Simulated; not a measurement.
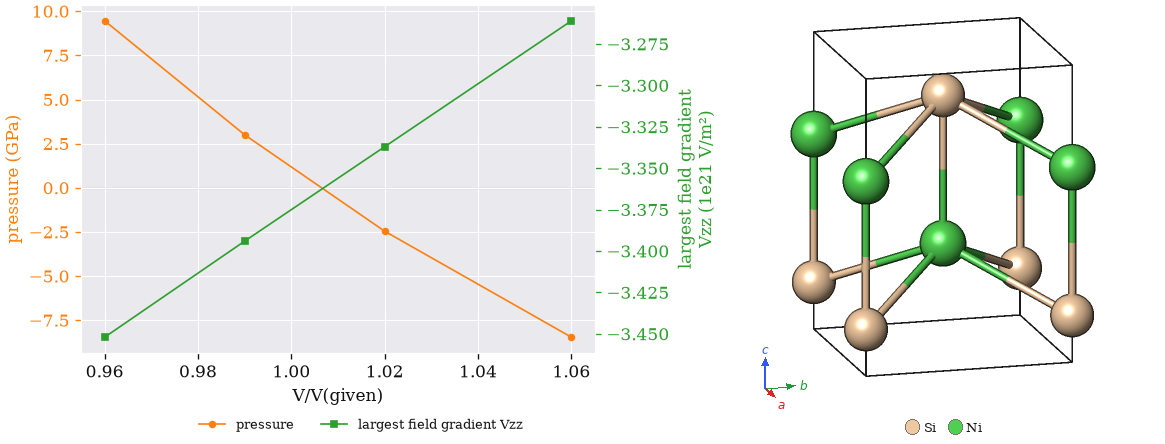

The figure shows the pressure and largest field gradient Vzz against V/V(given) for SiNi, space group Pmmn (No. 59). The conventional cell is drawn beside the plot.

Structure:
```cif
data_structure
_symmetry_space_group_name_H-M 'P 1'
_symmetry_Int_Tables_number 1
_cell_length_a 3.0266
_cell_length_b 3.2735
_cell_length_c 4.6978
_cell_angle_alpha 90.000
_cell_angle_beta 90.000
_cell_angle_gamma 90.000
_cell_volume 46.54
loop_
_atom_site_label
_atom_site_type_symbol
_atom_site_fract_x
_atom_site_fract_y
_atom_site_fract_z
_atom_site_occupancy
Si1 Si 0.50000 0.50000 0.84230 1
Si2 Si 0.00000 0.00000 0.15770 1
Ni1 Ni 0.50000 0.50000 0.34420 1
Ni2 Ni 0.00000 0.00000 0.65580 1
```

Method: periodic Kohn-Sham DFT of a crystal at fixed atoms, scaled to the stated factor times the given cell; pressure positive in compression. Level: PBE, collinear spin. The state reached is without moments.

method all-electron PAW; relativity scalar; k mesh 11×10×7; occupations Fermi–Dirac; smearing width 0.05 eV; nucleus Gaussian.

V(given) is 11.64 Å³/atom.

> What does the pressure do across the range?

It falls from 9.5 GPa at V/V(given) 0.96 to −8.5 GPa at 1.06, and changes sign near 1.01.

> How does the largest field gradient Vzz vary with V/V(given)?

It rises from −3.452 1e21 V/m² at V/V(given) 0.96 to −3.261 1e21 V/m² at 1.06.

Keep in mind: no gap: field gradients move with the k mesh; the moment on Ni can depend on the start; the atomic fractions, and in a volume scan the shape, are frozen while scaling, which makes layered, chain and framework solids too stiff.

The computed values:

```json
{"V/V(given)": "0.96", "pressure (GPa)": "9.5", "largest field gradient Vzz (1e21 V/m²)": "-3.452"}
{"V/V(given)": "0.99", "pressure (GPa)": "3.0", "largest field gradient Vzz (1e21 V/m²)": "-3.394"}
{"V/V(given)": "1.02", "pressure (GPa)": "-2.5", "largest field gradient Vzz (1e21 V/m²)": "-3.337"}
{"V/V(given)": "1.06", "pressure (GPa)": "-8.5", "largest field gradient Vzz (1e21 V/m²)": "-3.261"}
```

Timing: 4 timed runs behind this (inputs of 4 atoms) took 53 to 72 s of wall time each, on one thread of Intel Xeon 6975P-C (Granite Rapids). Launch command: `dft run input.yaml --threads 1 --pin off --max-ram 6144MiB --backend cpu --events-out ev --progress --plain --runs-dir out`. The hosts were shared with other jobs. The program was a development build.
